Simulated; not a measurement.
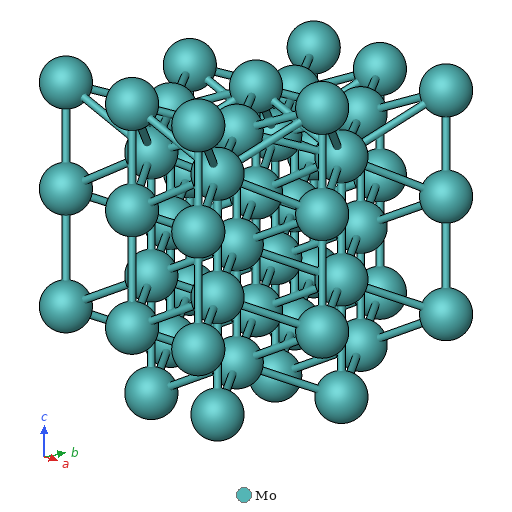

System: Cu on a slab of content Mo. The picture shows the clean slab (repeated in the plane, vacuum cut away).

Starting cell:
```
CELL_PARAMETERS angstrom
4.42550 0.00000 0.00000
-2.21280 3.83260 0.00000
0.00000 0.00000 24.22680
ATOMIC_POSITIONS crystal
Mo 0.66667 0.33333 0.35085
Mo 0.33333 0.66667 0.38814
Mo 0.00000 0.00000 0.42543
Mo 0.66667 0.33333 0.46271
Mo 0.33333 0.66667 0.50058
Mo 0.00000 0.00000 0.53749
Mo 0.66667 0.33333 0.58021
Mo 0.33333 0.66667 0.60895
Mo 0.00000 0.00000 0.63871
```

Computed with an electronic-structure code: energy and height of an adatom over a grid of places on the top face of the given rigid slab, only its height relaxed, places count in fractions of the surface's own cell from its highest atom, energies count from the lowest place, plane waves with PAW datasets, Γ-centred k mesh. Level: PBEsol, no spin polarisation.

wave cutoff 420 eV; k mesh 9×9×1; occupations Gaussian; smearing width 0.1 eV; boundary dipole corrected; surface cell (1, 1).

What does the calculation give for the energy of the adatom over the surface cell, seen from above?

The lowest grid place is (0.5, 0.25) in fractions of the surface cell, with the adatom 1.24 Å high, and (0.75, 0.25) is as low within 0.02 eV, and (0.75, 0.5) is as low within 0.02 eV; the highest is (0, 0), 1.45 eV above it, at a height of 2.38 Å. The adsorption energy at the lowest place is −3.52 eV, counted from the clean slab and the free adsorbate.

Energy above the lowest place (eV); rows: first fraction, columns: second fraction:
```csv
,0,0.25,0.5,0.75
0,1.45,1.05,0.03,1.05
0.25,1.05,1.05,0.28,0.28
0.5,0.03,0.00,0.03,0.28
0.75,1.05,0.00,0.00,1.05
```

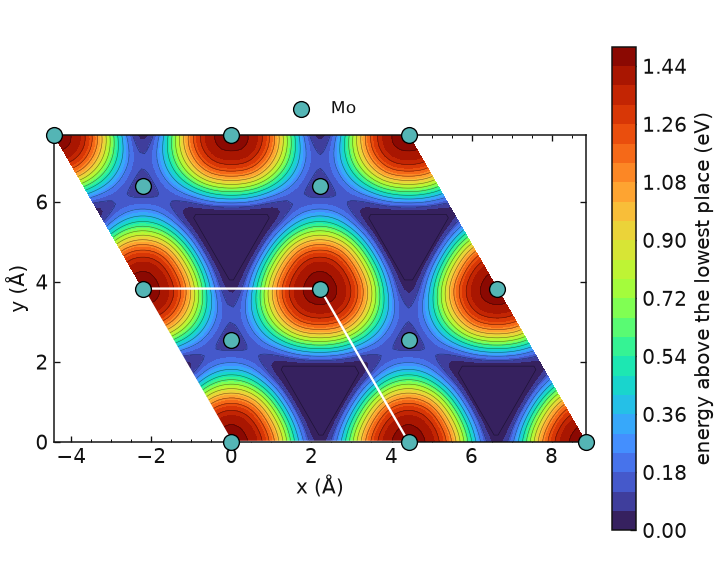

The map is interpolated from a 4×4 grid and repeated; circles mark the atoms within 1 Å of the top, the white lines the surface cell, whose origin is the highest atom.

Keep in mind: xc potential rough in thin density.

Cost: 6 timed runs behind this (PBEsol relaxation; inputs of 9 to 10 atoms) took 58 s to 7.4 min of wall time each (median 4.3 min), on 2 threads of Intel Xeon 6975P-C (Granite Rapids) or Intel Xeon Platinum 8375C (Ice Lake). Launch command: `dft run input.yaml --threads 2 --pin off --max-ram 5120MiB --backend cpu --events-out ev --progress --plain --runs-dir out`. The hosts were shared, and the program was a development build.
